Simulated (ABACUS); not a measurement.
## Single-point calculation at one volume of an equation of state, with input and output: Hf (part 2 of 2)

Hf (1 atom in the cell); Kohn-Sham DFT of a periodic cell, PBE, PseudoDojo NC SR 0.4.1 PBE standard, no spin polarisation (ABACUS 3.10.1); cutoff 1360.57 eV, 10×10×10 k-mesh, fermi-dirac of 0.05 eV. The structure derives from an entry of the Crystallography Open Database. It belongs to a series of runs on one base structure; here: volume scaled by 1.04. The settings are looser than a standard set-up, so the numbers are not reference values.

Geometry of the input (Å; fractional positions):
```
0.0000  2.2492  2.2492
2.2492  0.0000  2.2492
2.2492  2.2492  0.0000
Hf 0.0000  0.0000  0.0000
```

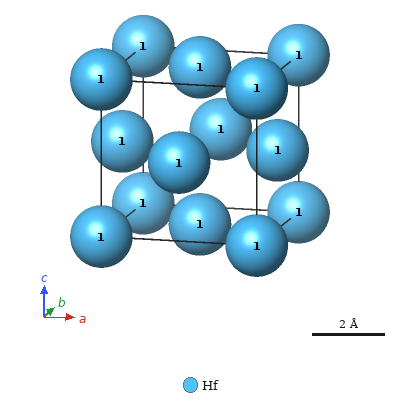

Figure 1. The structure (spheres-only view of the cell 4 times as large as that of the calculation, set on its symmetry axes, seen slightly off an axis; atoms are numbered from 1 in the order of the input).

Log, continued
```
----------------------------------------------------------
     Energy           Rydberg                 eV
----------------------------------------------------------
 E_KohnSham     -112.7640248446      -1534.2332673000
 E_Harris       -112.7646875033      -1534.2422832345
 E_Fermi        1.0898485354         14.8281500379
----------------------------------------------------------

 LCAO ALGORITHM --------------- ION=   1  ELEC=   2--------------------------------

 Density error is 0.0044153079355
----------------------------------------------------------
     Energy           Rydberg                 eV
----------------------------------------------------------
 E_KohnSham     -112.7640450209      -1534.2335418129
 E_Harris       -112.7649634484      -1534.2460376598
 E_Fermi        1.0903683073         14.8352218979
----------------------------------------------------------

 LCAO ALGORITHM --------------- ION=   1  ELEC=   3--------------------------------

 Density error is 0.000136705788472
----------------------------------------------------------
     Energy           Rydberg                 eV
----------------------------------------------------------
 E_KohnSham     -112.7640450874      -1534.2335427181
 E_Harris       -112.7643310088      -1534.2374328776
 E_Fermi        1.0906294177         14.8387744877
----------------------------------------------------------

 LCAO ALGORITHM --------------- ION=   1  ELEC=   4--------------------------------

 Density error is 4.57542441507e-06
----------------------------------------------------------
     Energy           Rydberg                 eV
----------------------------------------------------------
 E_KohnSham     -112.7640450880      -1534.2335427256
 E_Harris       -112.7640360999      -1534.2334204361
 E_Fermi        1.0906228311         14.8386848718
----------------------------------------------------------

 LCAO ALGORITHM --------------- ION=   1  ELEC=   5--------------------------------

 Density error is 2.34144338537e-07
----------------------------------------------------------
     Energy           Rydberg                 eV
----------------------------------------------------------
 E_KohnSham     -112.7640450881      -1534.2335427269
 E_Harris       -112.7640433686      -1534.2335193316
 E_Fermi        1.0906234109         14.8386927602
----------------------------------------------------------

 LCAO ALGORITHM --------------- ION=   1  ELEC=   6--------------------------------

 Density error is 2.65468185902e-08
----------------------------------------------------------
     Energy           Rydberg                 eV
----------------------------------------------------------
 E_KohnSham     -112.7640450879      -1534.2335427247
 E_KS(sigma->0) -112.7636379007      -1534.2280026582
 E_Harris       -112.7640446475      -1534.2335367328
 E_band         -9.9586727109        -135.4946933853
 E_one_elec     -21.3884519463       -291.0048178691
 E_Hartree      14.8879288719        202.5606640761
 E_xc           -28.5970273719       -389.0825181192
 E_Ewald        -77.6656802672       -1056.6957906795
 E_entropy(-TS) -0.0008143745        -0.0110801329
 E_descf        0.0000000000         0.0000000000
 E_exx          0.0000000000         0.0000000000
 E_Fermi        1.0906234848         14.8386937655
----------------------------------------------------------

 charge density convergence is achieved
 final etot is -1534.2335427 eV
 EFERMI = 14.838693766 eV

 STATE ENERGY(eV) AND OCCUPATIONS    NSPIN == 1
 1/47 kpoint (Cartesian) = 0.0000 0.0000 0.0000 (653 pws)
       1       -46.6744     0.00200000
       2       -15.0617     0.00200000
       3       -15.0617     0.00200000
       4       -15.0617     0.00200000
       5        7.07286     0.00200000
       6        15.9394    5.49822e-13
       7        15.9394    5.49822e-13
       8        15.9394    5.49822e-13
       9        18.7763    1.25613e-37
      10        18.7763    1.25613e-37

 2/47 kpoint (Cartesian) = 0.022230 0.022230 0.022230 (649 pws)
       1       -46.6686      0.0160000
       2       -15.1442      0.0160000
       3       -15.0721      0.0160000
       4       -15.0721      0.0160000
       5        7.41172      0.0160000
       6        15.6230    2.46606e-09
       7        16.1113    1.41435e-13
       8        16.1113    1.41435e-13
       9        18.6334    1.75295e-35
      10        18.6334    1.75295e-35

 3/47 kpoint (Cartesian) = 0.044460 0.044460 0.044460 (648 pws)
       1       -46.6535      0.0160000
       2       -15.3547      0.0160000
       3       -15.0989      0.0160000
       4       -15.0989      0.0160000
       5        8.34630      0.0160000
       6        14.9930    0.000698427
       7        16.3571    1.03639e-15
       8        16.3571    1.03639e-15
       9        18.5988    3.50326e-35
      10        18.5988    3.50326e-35

 4/47 kpoint (Cartesian) = 0.066690 0.066690 0.066690 (638 pws)
       1       -46.6347      0.0160000
       2       -15.6032      0.0160000
       3       -15.1316      0.0160000
       4       -15.1316      0.0160000
       5        9.61346      0.0160000
       6        14.8595     0.00635921
       7        16.1681    4.53569e-14
       8        16.1681    4.53569e-14
       9        19.3416    1.23776e-41
      10        19.3416    1.23776e-41

 5/47 kpoint (Cartesian) = 0.088920 0.088920 0.088920 (640 pws)
       1       -46.6195      0.0160000
       2       -15.7896      0.0160000
       3       -15.1574      0.0160000
       4       -15.1574      0.0160000
       5        10.5442      0.0160000
       6        15.8300    3.92285e-11
       7        15.8300    3.92285e-11
       8        17.4477    3.48827e-25
       9        20.4104    6.43646e-51
      10        20.4104    6.43646e-51

 6/47 kpoint (Cartesian) = 0.11115 0.11115 0.11115 (646 pws)
       1       -46.6138     0.00800000
       2       -15.8474     0.00800000
       3       -15.1672     0.00800000
       4       -15.1672     0.00800000
       5        10.7250     0.00800000
       6        15.6894    3.26339e-10
       7        15.6894    3.26339e-10
       8        20.9118    1.42076e-55
       9        20.9118    1.42076e-55
      10        23.9625    4.51124e-82

[... levels at 41 further k points ...]

 correction force for each atom along direction 1 is -2.09441e-16
 correction force for each atom along direction 2 is -1.04086e-14
 correction force for each atom along direction 3 is -1.41001e-14
------------------------------------------------------------------------------------------
 TOTAL-FORCE (eV/Angstrom)
------------------------------------------------------------------------------------------
                       Hf1         0.0000000000         0.0000000000         0.0000000000
------------------------------------------------------------------------------------------

----------------------------------------------------------------
 TOTAL-STRESS (KBAR)
----------------------------------------------------------------
      -103.9740606152         0.0000000000         0.0000000000
         0.0000000000      -103.9740606152        -0.0000000000
         0.0000000000        -0.0000000000      -103.9740606152
----------------------------------------------------------------
 TOTAL-PRESSURE: -103.974061 KBAR

 --------------------------------------------
 !FINAL_ETOT_IS -1534.2335427246850941 eV
 --------------------------------------------
```

Standard output
```
ABACUS v3.10.1

               Atomic-orbital Based Ab-initio Computation at UStc

%%%%%%%%%%%%%%%%%%%%%%%%%%%%%%%%%%%%%%%%%%%%%%%%%%%%%%%%%%%%%%%%%%%%%%%%%%%%%%%%%%%%%%%%%%%%%%%%%%%%%%%%%
 Warning: the number of valence electrons in pseudopotential > 4 for Hf: [Xe] 4f14 5d2 6s2
 Pseudopotentials with additional electrons can yield (more) accurate outcomes, but may be less efficient.
 If you're confident that your chosen pseudopotential is appropriate, you can safely ignore this warning.
%%%%%%%%%%%%%%%%%%%%%%%%%%%%%%%%%%%%%%%%%%%%%%%%%%%%%%%%%%%%%%%%%%%%%%%%%%%%%%%%%%%%%%%%%%%%%%%%%%%%%%%%%

 UNIFORM GRID DIM        : 40 * 40 * 40
 UNIFORM GRID DIM(BIG)   : 8 * 8 * 8
 ---------------------------------------------------------
 Self-consistent calculations for electrons
 ---------------------------------------------------------
 SPIN    KPOINTS         PROCESSORS  THREADS     NBASE
 1       47              4           4           10
 ---------------------------------------------------------
 Use Systematically Improvable Atomic bases
 ---------------------------------------------------------
 ELEMENT ORBITALS        NBASE       NATOM       XC
 Hf      2s1p1d-8au      10          1
 ---------------------------------------------------------
 Initial plane wave basis and FFT box
 ---------------------------------------------------------
 -------------------------------------------
 SELF-CONSISTENT :
 -------------------------------------------
 START CHARGE      : atomic
 ITER       ETOT/eV          EDIFF/eV         DRHO
 GE1     -1.53423327e+03   0.00000000e+00   1.3253e-02
 GE2     -1.53423354e+03  -2.74512906e-04   4.4153e-03
 GE3     -1.53423354e+03  -9.05153919e-07   1.3671e-04
 GE4     -1.53423354e+03  -7.51159302e-09   4.5754e-06
 GE5     -1.53423354e+03  -1.29002184e-09   2.3414e-07
 GE6     -1.53423354e+03   2.19953365e-09   2.6547e-08
----------------------------------------------------------------
 TOTAL-STRESS (KBAR)
----------------------------------------------------------------
      -103.9740606152         0.0000000000         0.0000000000
         0.0000000000      -103.9740606152        -0.0000000000
         0.0000000000        -0.0000000000      -103.9740606152
----------------------------------------------------------------
 TOTAL-PRESSURE: -103.974061 KBAR
```

File mulliken.txt
```
 0
CALCULATE THE MULLIkEN ANALYSIS FOR EACH ATOM
 Total charge:	12
Decomposed Mulliken populations
0                             Zeta of Hf              Spin 1
s                                      0              2.0018
s                                      1              1.0450
SUM OVER M+Zeta                                       3.0469

pz                                     0              1.9968
px                                     0              1.9965
py                                     0              1.9985
SUM OVER M                                            5.9918
SUM OVER M+Zeta                                       5.9918

dz^2                                   0              0.7350
dxz                                    0              0.2311
dyz                                    0              0.6620
dx^2-y^2                               0              0.3642
dxy                                    0              0.9691
SUM OVER M                                            2.9613
SUM OVER M+Zeta                                       2.9613

SUM OVER M+Zeta+L                                    12.0000

Total Charge on atom:                 Hf             12.0000
```

Key numbers

```csv
quantity,value
outcome,converged
space group (tolerance 0.01 Å),Fm-3m (225)
electrons treated,12
free energy,−1534.2335 eV
Fermi energy,14.839 eV
gap on the k-point mesh,none (metallic)
pressure,−10.40 GPa
largest force (length of the vector),under 0.001 eV/Å
```

Remarks

Settings noted for this run: volume scaled by 1.04. The settings depart from the standard set-up of this series, which can bear on the numbers. Points of doubt noted for this run: home made orbitals. Spin–orbit coupling is left out, which matters for Hf.

Hardware used: 4 MPI ranks of Intel Xeon Platinum 8581C (Emerald Rapids). The host was shared with other jobs.
